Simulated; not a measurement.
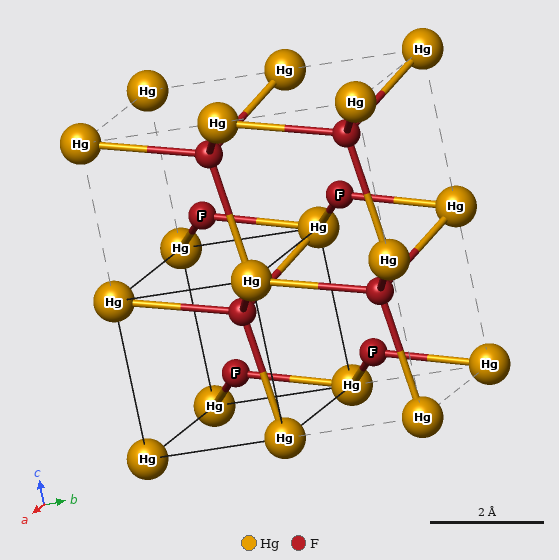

Structure drawing (ball-and-stick), viewed slightly off an axis. Shown are 1×2×2 repeats of the simulation cell, one of them outlined in solid lines.

Full input:
```yaml
crystal:
  lattice:
    - [0.0, 2.77, 2.77]
    - [2.77, 0.0, 2.77]
    - [2.77, 2.77, 0.0]
  atoms:
    - { symbol: Hg, position: [0.0, 0.0, 0.0] }
    - { symbol: F, position: [0.1968862816, 0.3081606498, 0.2336696751] }
    - { symbol: F, position: [0.75, 0.75, 0.75] }
basis:
  ecutwfc: 420
kpoints:
  mp_grid: { grid: [8, 8, 8] }
hamiltonian:
  xc: pbesol
scf:
  occupations: { method: gaussian, width: 0.02 }
output:
  forces: true
  stress: true
  eigenvalues: true
  populations: true
```
Run as:
```sh
dft run input.yaml --threads 1 --pin off --max-ram 1331MiB --backend cpu --events-out ev --progress --plain --runs-dir out
```

All computed values are from DFT PBEsol, scalar-relativistic, plane waves, PAW. Settings: a basis cut at 420 eV, 8×8×8 k-points, Gaussian smearing of 0.02 eV, no spin polarisation.

> Does it come out as a metal, or with a gap?

A semiconductor at this level, with a gap of 0.68 eV on the k-mesh (the true edges may lie between mesh points, so the gap can be somewhat smaller).

> What pressure does the calculation give for this cell?

The computed pressure is 1.3 GPa (compressed: it would expand).

The structure was taken from a structure as deposited in the Crystallography Open Database. The cell was then strained or its atoms displaced on purpose. A calculation with the program used it as input.

At this level of theory the cell isn't at rest (force components up to 0.6 eV/Å), so its distances can differ from those at equilibrium, the more so the softer the solid.

Time and hardware: the PBEsol single point behind this (3 atoms in its input) took 39 s on one thread (processor not recorded). The program was a development build.
